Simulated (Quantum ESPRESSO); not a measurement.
## Band-structure run of TeO2 (part 2 of 2)

TeO2 (P4₁2₁2, 12 atoms in the cell); Kohn-Sham DFT of a periodic cell, PBEsol, GBRV 1.5 PBEsol, no spin polarisation (Quantum ESPRESSO 7.5); cutoff 612.26 eV, 6×6×4 k-mesh, fermi-dirac of 0.05 eV. The structure derives from an entry of the Crystallography Open Database.

Geometry of the input (Å; fractional positions):
```
4.7960  0.0000  0.0000
0.0000  4.7960  0.0000
0.0000  0.0000  7.6260
Te 0.5200  0.4800  0.7500
Te 0.9800  0.9800  0.5000
Te 0.4800  0.5200  0.2500
Te 0.0200  0.0200  0.0000
O  0.2680  0.1420  0.8180
O  0.3580  0.7680  0.0680
O  0.7320  0.8580  0.3180
O  0.6420  0.2320  0.5680
O  0.7680  0.3580  0.9320
O  0.8580  0.7320  0.6820
O  0.2320  0.6420  0.4320
O  0.1420  0.2680  0.1820
```

## Log, continued
```
   -13.6698 -13.0987 -12.2458 -11.6073 -11.4069 -11.2061 -11.0987 -10.9082
    -6.0462  -5.2159  -3.4985  -1.5994  -0.7457   0.0965   0.2648   0.9632
     1.1885   1.6284   1.8942   2.3196   2.4542   2.8346   3.1511   3.2259
     3.3984   3.5516   3.8594   4.2828   4.3898   4.5682   5.0484   5.1618
     5.2970   5.4466   5.5166   5.7483   9.0694   9.9522  10.1222  10.3722
    10.6281  11.1330  11.6771  12.2980  12.6441  13.0475  13.2475  13.9489

          k = 0.0000 0.1471-0.2776 (  6032 PWs)   bands (ev):

   -13.4439 -13.4439 -11.8799 -11.8799 -11.3127 -11.3127 -10.9813 -10.9813
    -5.7470  -5.7470  -2.5008  -2.5008  -0.3886  -0.3886   0.6080   0.6080
     1.5759   1.5759   2.0774   2.0774   2.6913   2.6913   3.0575   3.0575
     3.5154   3.5154   3.9064   3.9064   4.4887   4.4887   5.1450   5.1450
     5.5265   5.5265   5.6928   5.6928   9.5109   9.5109  10.2491  10.2491
    10.6572  10.6572  12.3501  12.3501  12.4446  12.4446  13.7357  13.7357

          k = 0.0000 0.2942 0.0000 (  6022 PWs)   bands (ev):

   -13.5171 -12.8895 -12.4119 -11.7973 -11.5237 -11.4818 -10.9316 -10.8363
    -5.7347  -4.8694  -3.8362  -2.1338  -0.8183  -0.5033   0.7033   0.8137
     1.2429   1.3688   1.9165   2.0395   2.9289   2.9852   3.2555   3.2832
     3.5896   3.8171   4.1805   4.2598   4.6081   4.7847   4.9505   5.0230
     5.2080   5.4264   5.6008   5.9718   9.0376   9.4671   9.9272  10.4632
    11.1922  11.3687  11.7068  12.3222  12.4657  13.0144  13.2567  13.3561

          k = 0.0000 0.2942 0.1388 (  6022 PWs)   bands (ev):

   -13.4516 -13.0309 -12.3204 -11.9265 -11.4766 -11.3156 -10.9919 -10.8729
    -5.6647  -5.1134  -3.4868  -2.3571  -0.6885  -0.2973   0.3141   0.7672
     1.0565   1.3234   2.1282   2.4424   2.6033   2.7596   3.3021   3.3423
     3.6692   3.8748   4.0793   4.3988   4.6309   4.8086   4.9369   5.0456
     5.2338   5.4776   5.6380   5.9496   9.0670   9.5270   9.9744  10.1575
    10.7652  11.3811  12.0918  12.4113  12.5494  13.0263  13.1340  13.3166

          k = 0.0000 0.2942-0.2776 (  6052 PWs)   bands (ev):

   -13.2706 -13.2706 -12.1402 -12.1402 -11.2957 -11.2957 -10.9854 -10.9854
    -5.4507  -5.4507  -2.8802  -2.8802  -0.2827  -0.2827   0.1803   0.1803
     1.3136   1.3136   2.1793   2.1793   2.8165   2.8165   3.2421   3.2421
     3.7955   3.7955   4.2557   4.2557   4.7628   4.7628   4.9723   4.9723
     5.4829   5.4829   5.7505   5.7505   9.4140   9.4140   9.8109   9.8109
    10.9657  10.9657  12.5523  12.5523  12.6884  12.6884  13.1846  13.1846

          k = 0.0000-0.4413 0.0000 (  6024 PWs)   bands (ev):

   -13.1924 -13.1924 -12.1126 -12.1126 -11.5714 -11.5714 -10.8519 -10.8519
    -5.2718  -5.2718  -3.0891  -3.0891  -0.7436  -0.7436   0.8027   0.8027
     1.2677   1.2677   1.9245   1.9245   2.9684   2.9684   3.2854   3.2854
     3.9802   3.9802   4.1752   4.1752   4.8234   4.8234   4.8908   4.8908
     5.3456   5.3456   5.9200   5.9200   9.2029   9.2029  10.1019  10.1019
    11.3152  11.3152  12.1681  12.1681  12.7623  12.7623  13.0162  13.0163

          k = 0.0000-0.4413 0.1388 (  6034 PWs)   bands (ev):

   -13.1714 -13.1714 -12.2195 -12.2195 -11.4309 -11.4309 -10.9058 -10.9058
    -5.2766  -5.2766  -3.0824  -3.0824  -0.5898  -0.5898   0.5124   0.5124
     1.1192   1.1192   2.3499   2.3499   2.7096   2.7096   3.2740   3.2740
     4.0342   4.0342   4.2738   4.2738   4.8552   4.8552   4.9305   4.9305
     5.3594   5.3594   5.8652   5.8652   9.2126   9.2126   9.9598   9.9598
    11.2195  11.2195  12.3714  12.3714  12.6959  12.6959  13.0471  13.0471

          k = 0.0000-0.4413-0.2776 (  6044 PWs)   bands (ev):

   -13.1483 -13.1483 -12.3057 -12.3057 -11.2836 -11.2836 -10.9894 -10.9894
    -5.2814  -5.2814  -3.0758  -3.0758  -0.2007  -0.2007  -0.0714  -0.0714
     1.2369   1.2369   2.2759   2.2759   2.8447   2.8447   3.2118   3.2118
     4.0603   4.0603   4.3073   4.3073   4.8558   4.8558   5.0437   5.0437
     5.5848   5.5848   5.5855   5.5855   9.4794   9.4794   9.5373   9.5373
    11.2047  11.2047  12.4549  12.4549  12.8081  12.8081  12.9708  12.9708

          k = 0.1471 0.1471 0.0000 (  6030 PWs)   bands (ev):

   -13.6675 -12.6767 -12.6432 -11.5976 -11.5234 -11.2782 -10.9942 -10.9340
    -5.9947  -4.5348  -4.3254  -1.5679  -0.8180  -0.1833   0.6068   0.8954
     0.9947   1.5497   1.9731   2.1371   2.7603   2.9872   3.2685   3.3877
     3.5063   3.5348   3.9997   4.2856   4.4704   4.5756   4.9781   5.0147
     5.2223   5.4382   5.5238   5.8113   8.8213   9.8787  10.1433  10.4674
    11.1625  11.2346  11.4866  12.2777  12.3249  13.2994  13.5065  13.5910

          k = 0.1471 0.1471 0.1388 (  6038 PWs)   bands (ev):

   -13.5923 -13.0486 -12.2785 -11.7384 -11.4241 -11.2478 -11.0535 -10.9283
    -5.9038  -5.1282  -3.5890  -1.9419  -0.6842   0.0443   0.2674   0.9096
     1.1309   1.3717   1.9943   2.4382   2.5772   2.7880   3.2775   3.3275
     3.5172   3.6538   3.8977   4.3807   4.4317   4.5224   5.0111   5.1345
     5.2335   5.4543   5.6801   5.8143   8.9444   9.9175  10.1216  10.3800
    10.5856  11.1457  11.8140  12.3468  12.5117  13.1279  13.3312  13.7275

          k = 0.1471 0.1471-0.2776 (  6042 PWs)   bands (ev):

   -13.3762 -13.3762 -11.9657 -11.9657 -11.3114 -11.3114 -11.0007 -11.0007
    -5.6194  -5.6194  -2.7142  -2.7142  -0.2932  -0.2932   0.4779   0.4779
     1.5071   1.5071   1.9235   1.9235   2.8475   2.8475   3.2284   3.2284
     3.5767   3.5767   4.0725   4.0725   4.5138   4.5138   5.1037   5.1037
     5.4581   5.4581   5.7801   5.7801   9.3680   9.3680  10.3744  10.3744
    10.5613  10.5613  12.2731  12.2731  12.7051  12.7051  13.5889  13.5889

          k = 0.1471 0.2942 0.0000 (  6031 PWs)   bands (ev):

   -13.4413 -12.8242 -12.4624 -11.8934 -11.5758 -11.3782 -10.9586 -10.9093
    -5.6383  -4.8063  -3.9311  -2.4063  -0.7318  -0.4232   0.6431   0.7693
     1.0385   1.3026   2.0586   2.4211   2.7748   2.9844   3.4265   3.5318
     3.6230   3.8512   4.0270   4.4172   4.5010   4.6236   4.8350   5.0218
     5.1163   5.5068   5.8136   5.9803   8.8159   9.6163  10.0532  10.4625
    11.2154  11.3857  11.8068  12.2146  12.3279  13.1207  13.2778  13.3661

          k = 0.1471 0.2942 0.1388 (  6034 PWs)   bands (ev):

   -13.3784 -12.9710 -12.3583 -12.0030 -11.4652 -11.3082 -11.0217 -10.9381
    -5.5583  -5.0187  -3.6436  -2.6318  -0.5878  -0.2228   0.4054   0.7759
     0.9481   1.1917   2.1395   2.3415   2.7413   2.7925   3.4713   3.5249
     3.7496   3.9693   4.0779   4.4443   4.5898   4.6867   4.8455   5.0175
     5.1651   5.4961   5.7790   5.9403   8.9138   9.6660   9.9853  10.2504
    10.7988  11.3754  12.1459  12.1994  12.4949  13.0828  13.2481  13.3323

          k = 0.1471 0.2942-0.2776 (  6036 PWs)   bands (ev):

   -13.2045 -13.2045 -12.1852 -12.1852 -11.2971 -11.2971 -11.0356 -11.0356
    -5.3344  -5.3344  -3.1223  -3.1223  -0.1709  -0.1709   0.2515   0.2515
     1.2766   1.2766   1.9221   1.9221   2.9482   2.9482   3.4420   3.4420
     3.8590   3.8590   4.3569   4.3569   4.6910   4.6910   4.9462   4.9462
     5.4054   5.4054   5.7910   5.7910   9.3156   9.3156   9.9863   9.9863
    10.9528  10.9528  12.3212  12.3212  12.8115  12.8115  13.2779  13.2779

          k = 0.1471-0.4413 0.0000 (  6036 PWs)   bands (ev):

   -13.1232 -13.1232 -12.1891 -12.1891 -11.5232 -11.5232 -10.9166 -10.9166
    -5.2106  -5.2106  -3.2499  -3.2499  -0.6195  -0.6195   0.6988   0.6988
     1.1381   1.1381   2.2088   2.2088   2.8944   2.8944   3.5362   3.5362
     3.8681   3.8681   4.2703   4.2703   4.7497   4.7497   4.8492   4.8492
     5.2303   5.2303   6.0008   6.0008   9.1403   9.1403  10.2391  10.2391
    11.3063  11.3063  12.2167  12.2167  12.6332  12.6332  13.1505  13.1505

          k = 0.1471-0.4413 0.1388 (  6024 PWs)   bands (ev):

   -13.1034 -13.1034 -12.2670 -12.2670 -11.4140 -11.4140 -10.9690 -10.9690
    -5.1888  -5.1888  -3.2931  -3.2931  -0.4578  -0.4578   0.5794   0.5794
     1.0049   1.0049   2.2655   2.2655   2.7683   2.7683   3.5306   3.5306
     4.0901   4.0901   4.2844   4.2844   4.7977   4.7977   4.8512   4.8512
     5.2902   5.2902   5.8845   5.8845   9.2137   9.2137  10.0573  10.0573
    11.2333  11.2333  12.2477  12.2477  12.7179  12.7179  13.1489  13.1489

          k = 0.1471-0.4413-0.2776 (  6028 PWs)   bands (ev):

   -13.0815 -13.0815 -12.3359 -12.3359 -11.2846 -11.2846 -11.0527 -11.0527
    -5.1663  -5.1663  -3.3362  -3.3362  -0.1349  -0.1349   0.1483   0.1483
     1.1731   1.1731   1.9465   1.9465   2.9993   2.9993   3.4713   3.4713
     4.1907   4.1907   4.2811   4.2811   4.8221   4.8221   4.9511   4.9511
     5.5043   5.5043   5.5927   5.5927   9.5093   9.5093   9.6265   9.6265
    11.2286  11.2286  12.2323  12.2323  12.8423  12.8423  13.1157  13.1157

          k = 0.2942 0.2942 0.0000 (  6030 PWs)   bands (ev):

   -13.2290 -12.6643 -12.6179 -12.1244 -11.5347 -11.3170 -11.0568 -11.0011
    -5.3951  -4.8186  -3.9258  -2.9704  -0.5679  -0.3435   0.5608   0.6709
     0.9479   1.0621   2.3525   2.7315   2.7551   2.8775   3.6025   3.8368
     3.8643   4.0336   4.1931   4.3799   4.4614   4.5960   4.6329   4.8879
     4.9711   5.5927   5.8103   5.9774   8.8155   9.6088  10.1097  10.4877
    11.3404  11.3951  12.1351  12.1819  12.2563  12.7182  13.2249  13.5737

          k = 0.2942 0.2942 0.1388 (  6026 PWs)   bands (ev):

   -13.1765 -12.8383 -12.4708 -12.1942 -11.4363 -11.2972 -11.0970 -11.0425
    -5.2918  -4.8622  -3.8692  -3.1851  -0.4073  -0.1649   0.5409   0.7417
     0.8939   0.9296   2.1219   2.1808   2.8084   3.0517   3.7920   3.8395
     3.9715   4.0672   4.2866   4.4533   4.5341   4.6181   4.7256   4.8842
     5.0177   5.5930   5.7365   5.8607   8.9526   9.6968   9.9952  10.2820
    11.0107  11.4454  11.8767  12.2000  12.6270  12.8532  13.2182  13.4939

          k = 0.2942 0.2942-0.2776 (  6006 PWs)   bands (ev):

   -13.0329 -13.0329 -12.3250 -12.3250 -11.2932 -11.2932 -11.1290 -11.1290
    -5.0534  -5.0534  -3.5957  -3.5957  -0.0287  -0.0287   0.3577   0.3577
     1.2246   1.2246   1.6375   1.6375   3.0850   3.0850   3.8358   3.8358
     3.9463   3.9463   4.5381   4.5381   4.6562   4.6562   4.8468   4.8468
     5.3118   5.3118   5.7181   5.7181   9.3861   9.3861  10.0184  10.0184
    11.0564  11.0564  12.0670  12.0670  12.8800  12.8800  13.3209  13.3209

          k = 0.2942-0.4413 0.0000 (  6038 PWs)   bands (ev):

   -12.9310 -12.9310 -12.3896 -12.3896 -11.4168 -11.4168 -11.0593 -11.0593
    -5.0853  -5.0853  -3.5374  -3.5374  -0.4135  -0.4135   0.5877   0.5877
     0.9461   0.9461   2.4817   2.4817   2.9437   2.9437   3.7503   3.7503
     4.1422   4.1422   4.2781   4.2781   4.6451   4.6451   4.7603   4.7603
     5.0880   5.0880   5.8911   5.8911   9.1923   9.1923  10.3360  10.3360
    11.4394  11.4394  12.2326  12.2326  12.3886  12.3886  13.3895  13.3895

          k = 0.2942-0.4413 0.1388 (  6022 PWs)   bands (ev):

   -12.9158 -12.9158 -12.4188 -12.4188 -11.3647 -11.3647 -11.1030 -11.1030
    -4.9835  -4.9835  -3.6928  -3.6928  -0.2470  -0.2470   0.6642   0.6642
     0.8427   0.8427   2.0987   2.0987   3.0211   3.0211   3.9545   3.9545
     4.1622   4.1622   4.2791   4.2791   4.6843   4.6843   4.7937   4.7937
     5.1769   5.1769   5.7726   5.7726   9.3135   9.3135  10.1782  10.1782
    11.3198  11.3198  11.9481  11.9481  12.7797  12.7797  13.3259  13.3259

          k = 0.2942-0.4413-0.2776 (  6016 PWs)   bands (ev):

   -12.8990 -12.8990 -12.4488 -12.4488 -11.2832 -11.2832 -11.1767 -11.1767
    -4.8553  -4.8553  -3.8708  -3.8708   0.0264   0.0264   0.3808   0.3808
     1.1824   1.1824   1.5656   1.5656   3.1920   3.1920   3.8530   3.8530
     4.2009   4.2009   4.3940   4.3940   4.7839   4.7839   4.8170   4.8170
     5.3673   5.3673   5.5380   5.5380   9.6218   9.6218   9.7919   9.7919
    11.2552  11.2552  11.8516  11.8516  13.0086  13.0086  13.2221  13.2221

          k =-0.4413-0.4413 0.0000 (  6036 PWs)   bands (ev):

   -12.6755 -12.6755 -12.6481 -12.6481 -11.3355 -11.3355 -11.1588 -11.1588
    -5.0197  -5.0197  -3.6718  -3.6718  -0.3229  -0.3229   0.5754   0.5754
     0.8410   0.8410   2.4195   2.4195   3.2252   3.2252   3.7723   3.7723
     4.0482   4.0482   4.5572   4.5572   4.6748   4.6748   4.7083   4.7083
     5.0340   5.0340   5.6689   5.6689   9.2960   9.2960  10.3070  10.3070
    11.5966  11.5966  12.0642  12.0642  12.3964  12.3964  13.4943  13.4943

          k =-0.4413-0.4413 0.1388 (  6044 PWs)   bands (ev):

   -12.6695 -12.6695 -12.6502 -12.6502 -11.3151 -11.3151 -11.1906 -11.1906
    -4.8484  -4.8484  -3.9081  -3.9081  -0.1518  -0.1518   0.6559   0.6559
     0.7983   0.7983   2.0300   2.0300   3.2803   3.2803   3.8748   3.8748
     4.1295   4.1295   4.5032   4.5032   4.6669   4.6669   4.7894   4.7894
     5.1572   5.1572   5.5982   5.5982   9.4150   9.4150  10.1862  10.1862
    11.5472  11.5472  11.6224  11.6224  12.8245  12.8245  13.4045  13.4045

          k =-0.4413-0.4413-0.2776 (  6024 PWs)   bands (ev):

   -12.6579 -12.6579 -12.6579 -12.6579 -11.2585 -11.2585 -11.2585 -11.2585
    -4.4082  -4.4082  -4.4082  -4.4082   0.2432   0.2432   0.2432   0.2432
     1.3571   1.3571   1.3571   1.3571   3.5466   3.5466   3.5466   3.5466
     4.4126   4.4126   4.4126   4.4126   4.7772   4.7772   4.7772   4.7772
     5.3922   5.3922   5.3922   5.3922   9.7794   9.7794   9.7794   9.7794
    11.4664  11.4664  11.4664  11.4664  13.1779  13.1779  13.1779  13.1779

     the Fermi energy is     7.4681 ev

!    total energy              =    -363.10805688 Ry
     estimated scf accuracy    <          1.4E-09 Ry
     smearing contrib. (-TS)   =      -0.00000000 Ry
     internal energy E=F+TS    =    -363.10805688 Ry

     The total energy is F=E-TS. E is the sum of the following terms:
     one-electron contribution =     -93.70073897 Ry
     hartree contribution      =      91.76334970 Ry
     xc contribution           =    -115.13625075 Ry
     ewald contribution        =    -246.03441686 Ry

     convergence has been achieved in  10 iterations

     Forces acting on atoms (cartesian axes, Ry/au):

     atom    1 type  1   force =    -0.02951913    0.02951913    0.00000000
     atom    2 type  1   force =     0.02951913    0.02951913    0.00000000
     atom    3 type  1   force =     0.02951913   -0.02951913   -0.00000000
     atom    4 type  1   force =    -0.02951913   -0.02951913    0.00000000
     atom    5 type  2   force =     0.00042018   -0.01981587   -0.03943546
     atom    6 type  2   force =     0.01981587    0.00042018   -0.03943546
     atom    7 type  2   force =    -0.00042018    0.01981587   -0.03943546
     atom    8 type  2   force =    -0.01981587   -0.00042018   -0.03943546
     atom    9 type  2   force =     0.00042018    0.01981587    0.03943546
     atom   10 type  2   force =     0.01981587   -0.00042018    0.03943546
     atom   11 type  2   force =    -0.00042018   -0.01981587    0.03943546
     atom   12 type  2   force =    -0.01981587    0.00042018    0.03943546

     Total force =     0.150183     Total SCF correction =     0.000040

     Computing stress (Cartesian axis) and pressure

          total   stress  (Ry/bohr**3)                   (kbar)     P=       79.46
   0.00052007   0.00000000   0.00000000           76.50        0.00        0.00
   0.00000000   0.00052007   0.00000000            0.00       76.50        0.00
   0.00000000   0.00000000   0.00058026            0.00        0.00       85.36

=------------------------------------------------------------------------------=
   JOB DONE.
=------------------------------------------------------------------------------=
```

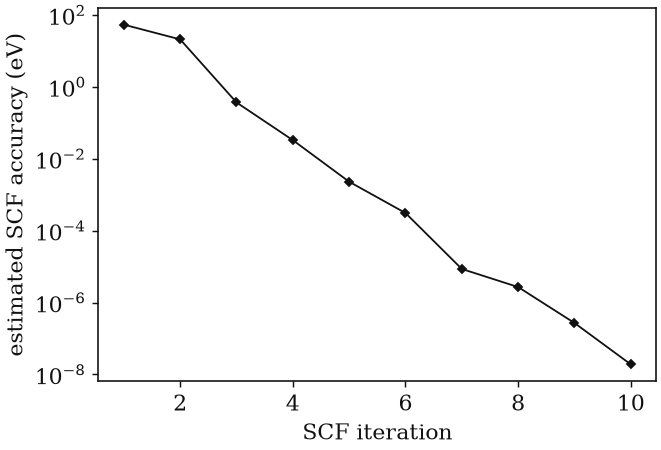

Figure 1. Convergence of the self-consistent field: estimated SCF accuracy against the iteration. The field takes 10 iterations in all.

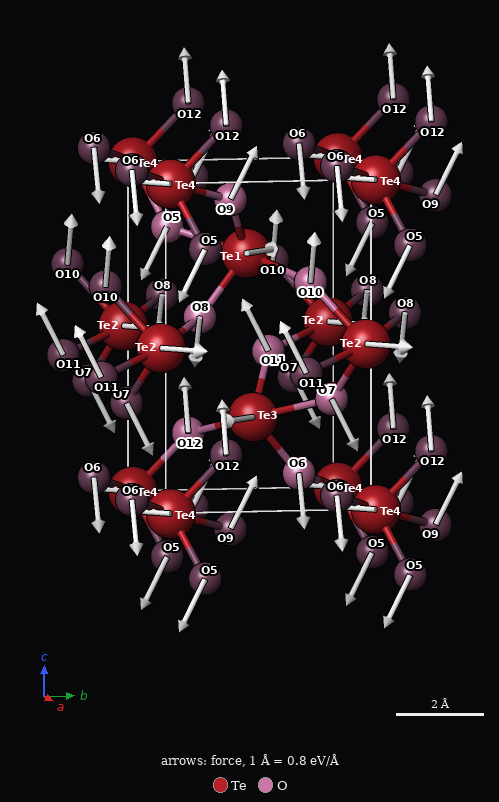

Figure 2. Forces on the atoms as white arrows (ball-and-stick view of the cell of the calculation, seen slightly off an axis; neighbours outside the cell are drawn fainter; atoms are numbered from 1 in the order of the input). The largest act on all 8 O atoms (1.13 eV/Å); all 4 Te atoms (1.07 eV/Å). The geometry is not a stationary point of this energy.

The PBEsol band structure behind this (12 atoms in its input) took 4.3 min of wall time on 2 MPI ranks of Intel Xeon Platinum 8259CL (Skylake/Cascade Lake). The host was shared with other jobs, which can slow a run.
